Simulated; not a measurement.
Nudged elastic band of Mg8O8F (charge −1) (part 2 of 2)

The same run, continued: Mg8O8F (defect cell, 17 atoms in the cell, total charge −1); DFT PBE-D3(BJ), scalar-relativistic, plane waves, PAW, PAW set soft_1, no spin polarisation; cutoff 420 eV, 2×2×2 k-mesh, Gaussian smearing of 0.05 eV. The structure derives from an entry of the Crystallography Open Database. One setting was made poor on purpose. It belongs to a series of runs on one base structure; here: band between the two ends.

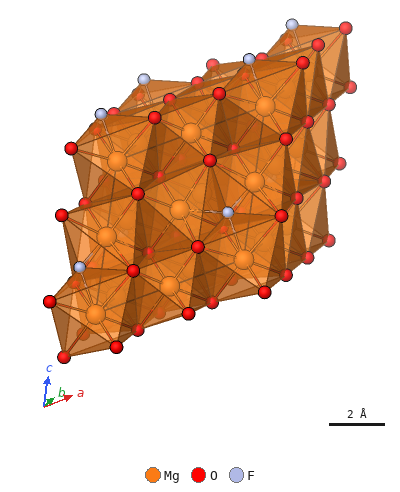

Figure 1. The structure as given in the input (polyhedral view of the cell of the calculation, seen slightly off an axis; polyhedra are completed across the faces of the cell). An atom can appear more than once, as a periodic image.

### Output, continued
```
  k-point 0: bands = ["-63.4697", "-63.4645", "-63.4642", "-63.4612", "-63.4574", "-63.4433", "-62.6177", "-62.6116", "-30.3682", "-30.2807", "-30.2740", "-30.2618", "-30.2599", "-30.2456", "-30.2236", "-30.2224", "-30.2160", "-30.2096", "-30.2078", "-30.2053", "-30.2031", "-30.1922", "-30.1884", "-30.1825", "-30.1764", "-30.1738", "-29.4158", "-29.4098", "-29.3977", "-29.3853", "-29.3780", "-29.3066", "-13.2076", "-8.5764", "-7.6885", "-7.3313", "-7.1540", "-7.1405", "-6.9118", "-6.1391", "-5.4062", "3.3396", "3.4324", "3.8829", "4.1115", "4.1867", "4.7596", "5.3907", "5.5198", "6.1228", "6.9609", "7.0267", "7.3047", "7.4678", "7.4909", "7.5362", "7.7649", "8.1696", "8.1801", "8.1951", "8.2197", "8.3965", "8.5037", "9.0105", "9.0732", "9.1181", "9.1477", "13.9186", "13.9764", "16.8167", "16.8425", "16.8655", "17.1833", "18.0656", "18.8977", "18.9293", "20.5888", "20.7964", "21.1647", "21.3103", "21.3382", "21.4086", "21.7239", "22.0082", "23.5867"]
  k-point 1: bands = ["-63.4671", "-63.4661", "-63.4630", "-63.4627", "-63.4581", "-63.4433", "-62.6177", "-62.6116", "-30.3626", "-30.2662", "-30.2653", "-30.2602", "-30.2431", "-30.2373", "-30.2316", "-30.2292", "-30.2166", "-30.2139", "-30.2058", "-30.2053", "-30.2016", "-30.1980", "-30.1968", "-30.1940", "-30.1823", "-30.1775", "-29.4170", "-29.4104", "-29.3993", "-29.3863", "-29.3789", "-29.3067", "-13.1915", "-8.1716", "-8.0580", "-7.4020", "-7.2805", "-7.0474", "-7.0274", "-6.5162", "-4.8346", "3.8332", "3.8492", "4.2218", "4.6074", "4.7438", "4.8823", "5.2195", "5.8088", "5.8475", "5.9003", "6.3384", "6.6488", "6.8989", "6.9259", "7.3851", "7.5601", "7.7430", "7.7810", "8.0178", "8.1381", "8.2748", "8.6302", "8.8306", "9.1971", "9.2275", "11.0182", "11.8801", "16.2710", "16.2967", "18.4549", "18.5064", "18.8151", "18.8379", "19.6283", "19.6451", "20.2104", "20.4491", "20.5620", "20.7916", "21.1275", "21.2241", "21.5510", "21.6957", "22.7496"]
  k-point 2: bands = ["-63.4674", "-63.4658", "-63.4630", "-63.4627", "-63.4582", "-63.4433", "-62.6177", "-62.6116", "-30.3626", "-30.2664", "-30.2655", "-30.2599", "-30.2428", "-30.2371", "-30.2319", "-30.2292", "-30.2168", "-30.2137", "-30.2058", "-30.2050", "-30.2018", "-30.1978", "-30.1970", "-30.1940", "-30.1824", "-30.1776", "-29.4170", "-29.4104", "-29.3993", "-29.3863", "-29.3789", "-29.3067", "-13.1915", "-8.1716", "-8.0580", "-7.4020", "-7.2806", "-7.0473", "-7.0275", "-6.5161", "-4.8346", "3.8330", "3.8492", "4.2219", "4.6076", "4.7436", "4.8824", "5.2197", "5.8088", "5.8475", "5.9002", "6.3386", "6.6486", "6.8986", "6.9260", "7.3851", "7.5600", "7.7430", "7.7810", "8.0178", "8.1382", "8.2748", "8.6300", "8.8307", "9.1972", "9.2276", "11.0181", "11.8799", "16.2710", "16.2967", "18.4550", "18.5065", "18.8151", "18.8380", "19.6282", "19.6454", "20.2110", "20.4500", "20.5615", "20.7913", "21.1275", "21.2245", "21.5502", "21.6947", "22.7500"]
  k-point 7: bands = ["-63.4667", "-63.4663", "-63.4627", "-63.4627", "-63.4584", "-63.4435", "-62.6169", "-62.6124", "-30.3324", "-30.2758", "-30.2603", "-30.2510", "-30.2441", "-30.2426", "-30.2357", "-30.2328", "-30.2280", "-30.2240", "-30.2129", "-30.2087", "-30.2082", "-30.2019", "-30.1863", "-30.1848", "-30.1834", "-30.1765", "-29.4159", "-29.4113", "-29.3950", "-29.3889", "-29.3526", "-29.3332", "-13.1923", "-8.3471", "-7.6926", "-7.5525", "-7.2659", "-7.0543", "-7.0461", "-6.1377", "-5.4245", "3.7450", "4.1207", "4.5859", "4.6506", "4.6904", "5.1328", "5.4708", "5.8419", "6.2053", "6.4212", "6.5044", "6.7302", "6.8306", "6.9651", "7.0906", "7.3014", "7.5054", "7.5484", "8.1348", "8.1750", "8.2679", "8.3444", "8.4369", "8.9097", "8.9542", "9.1022", "13.9389", "15.8856", "16.8289", "18.1047", "18.2968", "18.4035", "18.9848", "20.1165", "20.2095", "20.3367", "20.4890", "20.5301", "20.9577", "21.3760", "21.5848", "21.8282", "22.0599", "22.3852"]
this run last wrote the band of iteration 34 to [file]
--- NEB band (5 images, 34 band iterations, 582 SCF iterations) ---
  forward barrier  = 1.917449 eV
  backward barrier = 1.917424 eV
  lagrangian_above_aufbau_ev (what the smearing adds, to first order; not taken off the barriers): saddle image -0.005160 eV, end points +0.000000 and +0.000000 eV
  climbing image's point = of an order that was not read
  energies are F+E_penalty+E_count in eV, relative to image 0
  image     s (Å)  Δ vs image 0  max|band force component| (eV/Å)
      0    0.0000      0.000000                                 —
      1    0.6545      0.653130                          4.638e-2
  *   2    1.3090      1.917449                          3.872e-2
      3    1.9635      0.653086                          4.668e-2
      4    2.6180      0.000026                                 —
  climbing-image geometry (image 2):
  cell:  # Å, volume = 144.9921 Å³
    - [0.0, 4.1697, 4.1697]
    - [4.1697, 0.0, 4.1697]
    - [4.1697, 4.1697, 0.0]
  atoms:
    - { symbol: Mg, position: [-0.02142953789826383, 0.020090103976609507, 0.02329737269798099] }
    - { symbol: O, position: [0.2503185801733701, 0.2556067795444312, 0.2442919921476706] }
    - { symbol: Mg, position: [0.0409354861572028, -0.00019595894072784933, 0.5000829285213598] }
    - { symbol: O, position: [0.2557601982861015, 0.24422445769889503, 0.7446097825024725] }
    - { symbol: Mg, position: [0.012742014764000636, 0.499742160271046, 0.00014967309836561027] }
    - { symbol: O, position: [0.24488026589374062, 0.75531131145338, 0.2556530657006796] }
    - { symbol: Mg, position: [-0.021438410225129045, 0.5229706681863338, 0.5204338272393911] }
    - { symbol: O, position: [0.25032077045445894, 0.7439460533892304, 0.7559424654179561] }
    - { symbol: Mg, position: [0.5221096990641008, -0.020594424464541017, -0.023090392394982562] }
    - { symbol: O, position: [0.7501928490262356, 0.32184736526950697, 0.17810705804353255] }
    - { symbol: Mg, position: [0.4599086741079039, -0.00019622445366609953, 0.5000951667462206] }
    - { symbol: O, position: [0.7559560572925231, 0.24421435482209974, 0.7446012608427975] }
    - { symbol: Mg, position: [0.4877791460042171, 0.4997389404825576, 0.00015567735898491808] }
    - { symbol: O, position: [0.74469676828767, 0.755308426474258, 0.25564912865595313] }
    - { symbol: Mg, position: [0.5220354453824417, 0.4766074602440499, 0.4798564128659396] }
    - { symbol: O, position: [0.7502465085446588, 0.6775126364456594, 0.82231880631457] }
    - { symbol: F, position: [0.7504532246847663, 0.9996703746008776, 0.5002222842411072] }
```

### The last band as extended XYZ (Å, eV, eV/Å)
```
17
Lattice="0.0000 4.1697 4.1697 4.1697 0.0000 4.1697 4.1697 4.1697 0.0000" Properties=species:S:1:pos:R:3:forces:R:3 image=0 energy=-20748.26168
Mg   -0.0144   -0.0102    0.0144   -0.0002  -0.0019   0.0002
O     2.0880    2.0918    2.0817    0.0004   0.0013  -0.0004
Mg    2.0974    2.1015    0.0145    0.0016   0.0003   0.0010
O     4.1647    4.1684    2.0816   -0.0001   0.0009   0.0004
Mg    2.1032   -0.0163    2.0665   -0.0016   0.0009   0.0016
O     4.0348    2.2216    4.3045    0.0004   0.0002  -0.0004
Mg    4.1552    2.1015    2.0723   -0.0010   0.0003  -0.0016
O     6.2577    4.1684    4.1746   -0.0004   0.0009   0.0000
Mg   -0.0200    2.1070    2.0667    0.0005  -0.0012  -0.0001
O     2.2175    4.0390    4.3041    0.0003   0.0002   0.0006
Mg    2.0972    4.1595    2.0724    0.0003  -0.0012  -0.0003
O     4.1648    6.2614    4.1746   -0.0015   0.0020   0.0015
Mg    2.1029    2.1070    4.1897    0.0001  -0.0012  -0.0005
O     4.0353    4.0390    6.1219   -0.0006   0.0002  -0.0003
Mg    4.1495    4.1535    4.1898    0.0014   0.0002  -0.0014
O     6.3875    6.3911    6.1216   -0.0003   0.0006   0.0003
F     5.2110    5.2156    7.2980    0.0007  -0.0025  -0.0007
17
Lattice="0.0000 4.1697 4.1697 4.1697 0.0000 4.1697 4.1697 4.1697 0.0000" Properties=species:S:1:pos:R:3:forces:R:3 image=1 energy=-20747.60855
Mg    0.1568    0.0250   -0.0219    0.0129   0.0172  -0.0170
O     2.0652    2.0727    2.1000    0.0510   0.0317  -0.0318
Mg    2.1124    2.2092    0.1228    0.1779  -0.1595  -0.1600
O     4.1133    4.1768    2.0901    0.0956   0.0076   0.0076
Mg    2.0908    0.0338    2.1167    0.1646  -0.0630  -0.0630
O     4.1244    2.1356    4.2187   -0.2076   0.1726   0.1725
Mg    4.3265    2.0648    2.1080    0.0126  -0.0161   0.0164
O     6.2349    4.1866    4.1559    0.0507  -0.0318   0.0317
Mg   -0.1221    2.1053    2.0674    0.2889   0.0751  -0.0752
O     2.1745    3.9225    4.4194    0.3982   0.1262  -0.1260
Mg    2.1124    4.0506    1.9642    0.1775   0.1598   0.1593
O     4.1132    6.2524    4.1657    0.0954  -0.0078  -0.0079
Mg    2.0908    2.0557    4.1386    0.1645   0.0630   0.0631
O     4.1245    4.1239    6.2070   -0.2071  -0.1719  -0.1721
Mg    4.0480    4.1541    4.1884    0.2881  -0.0752   0.0752
O     6.3439    6.5065    6.0050    0.3984  -0.1269   0.1271
F     5.6485    5.2152    7.2978   -1.9620  -0.0010   0.0002
17
Lattice="0.0000 4.1697 4.1697 4.1697 0.0000 4.1697 4.1697 4.1697 0.0000" Properties=species:S:1:pos:R:3:forces:R:3 image=2 energy=-20746.34423
Mg    0.1809    0.0078   -0.0056   -0.0070   0.0080  -0.0078
O     2.0844    2.0624    2.1096    0.0003  -0.0073   0.0073
Mg    2.0844    2.2559    0.1699    0.0001   0.0385   0.0387
O     4.1231    4.1712    2.0848    0.0283  -0.0180  -0.0178
Mg    2.0844    0.0538    2.1369    0.0000   0.0138   0.0135
O     4.2154    2.0871    4.1705   -0.0281   0.0181   0.0179
Mg    4.3507    2.0807    2.0912   -0.0071  -0.0076   0.0077
O     6.2541    4.1958    4.1458   -0.0003   0.0070  -0.0070
Mg   -0.1822    2.0808    2.0912    0.0071  -0.0080   0.0080
O     2.0847    3.8707    4.4701    0.0001   0.0220  -0.0232
Mg    2.0844    4.0029    1.9169   -0.0001  -0.0379  -0.0377
O     4.1231    6.2569    4.1704    0.0283   0.0179   0.0180
Mg    2.0844    2.0345    4.1177    0.0000  -0.0144  -0.0147
O     4.2154    4.1711    6.2546   -0.0284  -0.0178  -0.0180
Mg    3.9882    4.1776    4.1640    0.0071   0.0076  -0.0076
O     6.2538    6.5571    5.9533   -0.0001  -0.0238   0.0226
F     6.2541    5.2149    7.2975    0.0000   0.0019   0.0000
17
Lattice="0.0000 4.1697 4.1697 4.1697 0.0000 4.1697 4.1697 4.1697 0.0000" Properties=species:S:1:pos:R:3:forces:R:3 image=3 energy=-20747.60859
Mg    0.1211   -0.0168    0.0181   -0.2886  -0.0748   0.0749
O     2.1036    2.0716    2.0994   -0.0507   0.0318  -0.0319
Mg    2.0563    2.2081    0.1222   -0.1777  -0.1595  -0.1600
O     4.2140    4.1228    2.0367    0.2070  -0.1720  -0.1719
Mg    2.0780    0.0327    2.1161   -0.1645  -0.0630  -0.0630
O     4.2253    2.0815    4.1651   -0.0952  -0.0076  -0.0082
Mg    4.2907    2.1042    2.0669   -0.2883   0.0755  -0.0754
O     6.2733    4.1855    4.1553   -0.0510  -0.0317   0.0317
Mg   -0.1578    2.0638    2.1073   -0.0123  -0.0164   0.0165
O     1.9947    3.9214    4.4188   -0.3992   0.1258  -0.1257
Mg    2.0565    4.0496    1.9636   -0.1777   0.1597   0.1593
O     4.2142    6.3042    4.2181    0.2077   0.1725   0.1726
Mg    2.0780    2.0546    4.1380   -0.1646   0.0631   0.0630
O     4.2252    4.1756    6.2592   -0.0957   0.0079   0.0073
Mg    4.0122    4.1937    4.1472   -0.0133   0.0170  -0.0169
O     6.1639    6.5054    6.0044   -0.3975  -0.1272   0.1275
F     6.8598    5.2143    7.2971    1.9620  -0.0010   0.0002
17
Lattice="0.0000 4.1697 4.1697 4.1697 0.0000 4.1697 4.1697 4.1697 0.0000" Properties=species:S:1:pos:R:3:forces:R:3 image=4 energy=-20748.26165
Mg    0.0195   -0.0190    0.0193   -0.0009   0.0028  -0.0016
O     2.0807    2.0894    2.0806    0.0011   0.0003   0.0005
Mg    2.0711    2.0994    0.0135    0.0006   0.0013  -0.0010
O     4.3030    4.0365    1.9515    0.0003   0.0013  -0.0008
Mg    2.0656   -0.0188    2.0654    0.0012   0.0028   0.0005
O     4.1739    2.0894    4.1737   -0.0008   0.0003  -0.0013
Mg    4.1886    2.1042    2.0658   -0.0010   0.0006   0.0006
O     6.2505    4.1660    4.1737    0.0007   0.0019  -0.0011
Mg    0.0143    2.0998    2.0704   -0.0013   0.0003   0.0008
O     1.9522    4.0371    4.3024   -0.0017  -0.0003   0.0013
Mg    2.0718    4.1574    2.0715   -0.0010   0.0005  -0.0016
O     4.3040    6.3889    4.3040   -0.0022  -0.0007  -0.0029
Mg    2.0658    2.1044    4.1886    0.0012   0.0006  -0.0017
O     4.1738    4.1660    6.2503   -0.0007   0.0020   0.0003
Mg    4.1826    4.1577    4.1822    0.0018  -0.0001   0.0011
O     6.1199    6.3893    6.1199    0.0035  -0.0017   0.0028
F     7.2972    5.2153    7.2959   -0.0008  -0.0119   0.0041
```

This output came from the following input.

### Input file
```yaml
crystal:
  lattice:
    - [0.0, 4.1697, 4.1697]
    - [4.1697, 0.0, 4.1697]
    - [4.1697, 4.1697, 0.0]
  atoms:
    - { symbol: Mg, position: [0.00222802, 0.0012237, -0.00468418] }
    - { symbol: O, position: [0.25007, 0.24916853, 0.25158505] }
    - { symbol: Mg, position: [0.00222428, 0.00124231, 0.50175785] }
    - { symbol: O, position: [0.25006233, 0.24916818, 0.74963759] }
    - { symbol: Mg, position: [-0.00636446, 0.50195193, 0.00245217] }
    - { symbol: O, position: [0.29874061, 0.73359922, 0.23405337] }
    - { symbol: Mg, position: [0.00222439, 0.49476626, 0.50175802] }
    - { symbol: O, position: [0.25006225, 0.75112418, 0.74963757] }
    - { symbol: Mg, position: [0.50287671, -0.0072199, 0.0024241] }
    - { symbol: O, position: [0.73453353, 0.29769703, 0.23411621] }
    - { symbol: Mg, position: [0.49579931, 0.00121855, 0.50175474] }
    - { symbol: O, position: [0.75199604, 0.24917252, 0.74965094] }
    - { symbol: Mg, position: [0.50287696, 0.501911, 0.0024245] }
    - { symbol: O, position: [0.73453297, 0.73364494, 0.2341157] }
    - { symbol: Mg, position: [0.50288809, 0.50193716, 0.49322902] }
    - { symbol: O, position: [0.73449641, 0.73362198, 0.79825193] }
    - { symbol: F, position: [0.87567265, 0.8745777, 0.37516202] }
total_charge: -1
basis:
  ecutwfc: 420.0
kpoints:
  mp_grid: { grid: [2, 2, 2] }
hamiltonian:
  xc: pbe
  dispersion: d3bj
  pseudopotentials: { kind: paw, paw: { folder: soft_1 } }
scf:
  occupations: { method: gaussian, width: 0.05 }
  lower_state_search: "off"
  max_iter: 97
neb:
  images: 3
  f_tol: 0.05
  max_iterations: 50
  order_check: false
  spring: 100.0
  optimiser: fire
  final_atoms:
    - { symbol: Mg, position: [-0.00229654, 0.0069153, -0.00224957] }
    - { symbol: O, position: [0.25052544, 0.24845003, 0.25056436] }
    - { symbol: Mg, position: [0.00500846, -0.00176876, 0.49847722] }
    - { symbol: O, position: [0.20205116, 0.26597472, 0.76599502] }
    - { symbol: Mg, position: [-0.00228364, 0.4976119, -0.00223575] }
    - { symbol: O, position: [0.25052492, 0.75043218, 0.25056327] }
    - { symbol: Mg, position: [-0.00222579, 0.49766127, 0.50687037] }
    - { symbol: O, position: [0.2505188, 0.75043042, 0.74859338] }
    - { symbol: Mg, position: [0.49834687, -0.00182001, 0.00524299] }
    - { symbol: O, position: [0.76591796, 0.26590059, 0.20227556] }
    - { symbol: Mg, position: [0.49848882, -0.00169174, 0.49856566] }
    - { symbol: O, position: [0.76610392, 0.26609495, 0.76610735] }
    - { symbol: Mg, position: [0.50688591, 0.49764089, -0.00219953] }
    - { symbol: O, position: [0.74854974, 0.7504319, 0.25055898] }
    - { symbol: Mg, position: [0.49852245, 0.50448303, 0.4986007] }
    - { symbol: O, position: [0.76615259, 0.70154447, 0.76615487] }
    - { symbol: F, position: [0.62522432, 1.12451254, 0.62554154] }
```

Run as:
```bash
dft run input.yaml --threads 1 --pin off --max-ram 3072MiB --backend cpu --events-out ev --progress --plain --runs-dir out
```

### Results in brief

| quantity | value |
| --- | --- |
| outcome | converged |
| highest image above the start | 1.917 eV |
| highest image above the end | 1.917 eV |
| electrons treated | 136 |
| hardware | 1 thread of AMD EPYC (Zen 5), 16 GiB of memory available, shared host |
| wall time | 2 min |
| peak memory | 0.64 GiB |

A deliberately poor setting: stiff spring. The cell is charged and computed with a neutralising background, so its energy and pressure depend on the cell and aren't those of a real crystal. The k-point mesh may be coarse for a cell of this size, so the results may not be converged. The order of the saddle point was not checked.
